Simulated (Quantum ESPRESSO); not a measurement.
## Energy of CdS along an even scaling of the cell

System: CdS (F-43m, 2 atoms in the cell).
Method: Kohn-Sham DFT of a periodic cell, r2SCAN, SG15 PBE 1.2, no spin polarisation (Quantum ESPRESSO 7.5).

The 7 runs differ only in the geometry, by an even scaling of the cell at fixed fractional positions. The structure derives from an entry of the Crystallography Open Database.

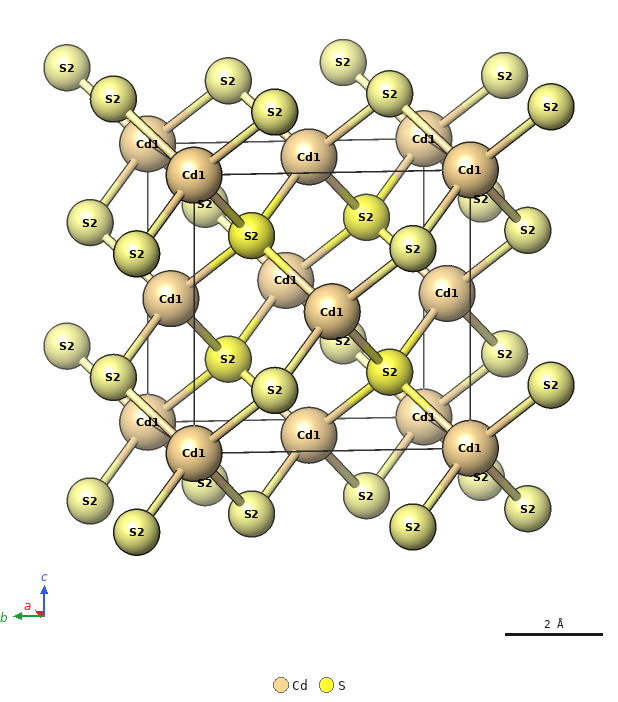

Figure 1. The structure of run 4 (ball-and-stick view of the cell 4 times as large as that of the calculation, set on its symmetry axes, seen at an oblique angle; neighbours outside the cell are drawn fainter; atoms are numbered from 1 in the order of the input).

### Input of run 4
```
&CONTROL
  calculation = 'scf'
  prefix = 'pwscf'
  outdir = './tmp'
  pseudo_dir = './pseudo'
  tprnfor = .true.
  tstress = .true.
  disk_io = 'nowf'
/
&SYSTEM
  ibrav = 0
  nat = 2
  ntyp = 2
  ecutwfc = 70
  nbnd = 20
  input_dft = 'r2scan'
  occupations = 'smearing'
  smearing = 'fd'
  degauss = 0.00367493
  nosym = .true.
  nr1 = 48
  nr2 = 48
  nr3 = 48
/
&ELECTRONS
  conv_thr = 1d-08
  electron_maxstep = 120
  mixing_beta = 0.5
/
ATOMIC_SPECIES
Cd   112.4140 Cd_ONCV_PBE-1.2.upf
S     32.0600 S_ONCV_PBE-1.2.upf
CELL_PARAMETERS angstrom
   0.0000000000    2.9165000000    2.9165000000
   2.9165000000    0.0000000000    2.9165000000
   2.9165000000    2.9165000000    0.0000000000
ATOMIC_POSITIONS crystal
Cd     0.0000000000    0.0000000000    0.0000000000
S      0.7500000000    0.7500000000    0.7500000000
K_POINTS automatic
6 6 6 0 0 0
```

Command:
```bash
OMP_NUM_THREADS=1 mpirun -n 2 pw.x -nk 2 -in pw.in > pw.out
```

Lattice vectors (Å) and fractional positions of run 4:
```
   0.000000    2.916500    2.916500
   2.916500    0.000000    2.916500
   2.916500    2.916500    0.000000
Cd  0.000000  0.000000  0.000000
S   0.750000  0.750000  0.750000
```

Run 6 differs from it as follows:
```diff
-   0.0000000000    2.9165000000    2.9165000000
-   2.9165000000    0.0000000000    2.9165000000
-   2.9165000000    2.9165000000    0.0000000000
+   0.0000000000    2.9548794012    2.9548794012
+   2.9548794012    0.0000000000    2.9548794012
+   2.9548794012    2.9548794012    0.0000000000
```

### Results, with one run withheld

| run | volume per atom (Å³) | free energy per atom, from the lowest run given (meV) | pressure (GPa) | gap on the mesh (eV) |
| --- | --- | --- | --- | --- |
| 1 | 23.319 | 36.55 | 6.17 | 1.57 |
| 2 | 23.815 | 20.13 | 4.40 | 1.53 |
| 3 | 24.312 | 8.92 | 2.82 | 1.48 |
| 4 | 24.808 | 2.37 | 1.39 | 1.44 |
| 5 | 25.304 | 0.00 | 0.11 | 1.39 |
| 6 | 25.800 | ? | ? | ? |
| 7 | 26.296 | 6.14 | −2.07 | 1.30 |

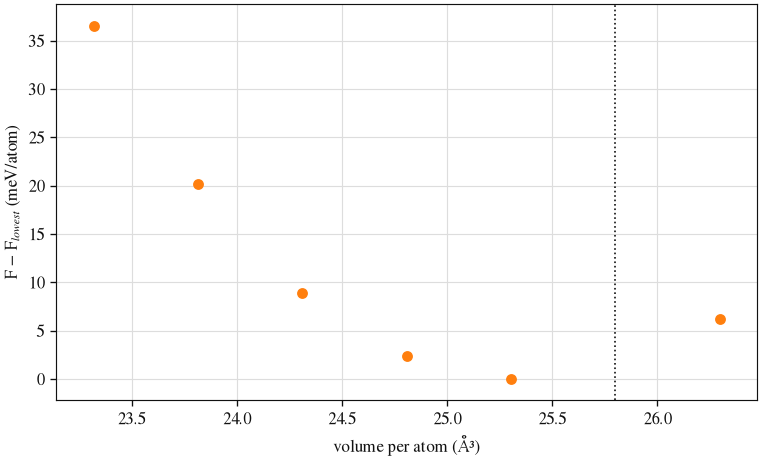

Figure 2. Free energy per atom of the runs given; the dotted line marks run 6.

What should run 6 give?

A cubic polynomial in V^(−2/3) (the Birch–Murnaghan form), fitted to the 6 runs given, misses them by at most 0.01 meV per atom. With x = V^(−2/3) − 0.11819 Å⁻², it reads F = 4.4419 + 3823.9 x + 8.236e+05 x² + 1.8309e+06 x³ (meV per atom). At run 6 it gives 1.39 meV per atom, and the run itself gives 1.38. The slope of the fit gives a pressure −dF/dV of −1.01 GPa there, and the run prints −1.04 GPa. The fit has its minimum at 25.360 Å³ per atom, where V d²F/dV² gives 61.1 GPa: the bulk modulus at this level, since symmetry fixes the shape and the positions. The gap on the mesh goes, without turning, from 1.57 eV in run 1 to 1.30 eV in run 7; run 6 has 1.35 eV. These are gaps of this functional on this mesh, which can miss the band edges; they aren't the measured gap.

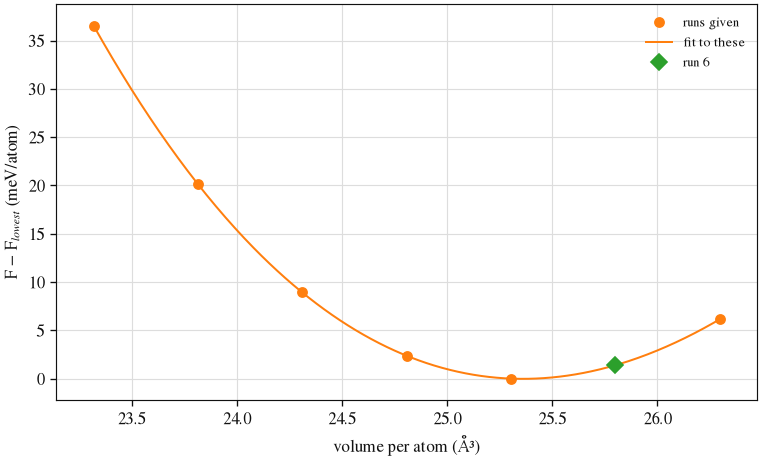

Figure 3. The fit and the withheld run.

### Some lines of the output (run 6)
```
[...]
     total energy              =    -331.33089831 Ry
     total energy              =    -331.41919164 Ry
     total energy              =    -331.42860376 Ry
     total energy              =    -331.42992021 Ry
     total energy              =    -331.43004611 Ry
     total energy              =    -331.43005053 Ry
     total energy              =    -331.43005077 Ry
     total energy              =    -331.43005091 Ry
     total energy              =    -331.43005093 Ry
     the Fermi energy is     7.5852 ev
!    total energy              =    -331.43005093 Ry
     The total energy is F=E-TS. E is the sum of the following terms:
     Computing stress (Cartesian axis) and pressure
          total   stress  (Ry/bohr**3)                   (kbar)     P=      -10.38
```

Notes: Further notes kept with the run: potentials made for another functional. Notes on the run: SCF correction compared to forces is large. Points of doubt noted for this run: potentials made for another functional.

Run times: 7 timed runs behind this (r2SCAN single point; inputs of 2 atoms) needed 3.3 to 3.7 min of wall time each (median 3.4 min), on 2 MPI ranks of Arm Neoverse V2. The hosts were shared, so the times are rough.
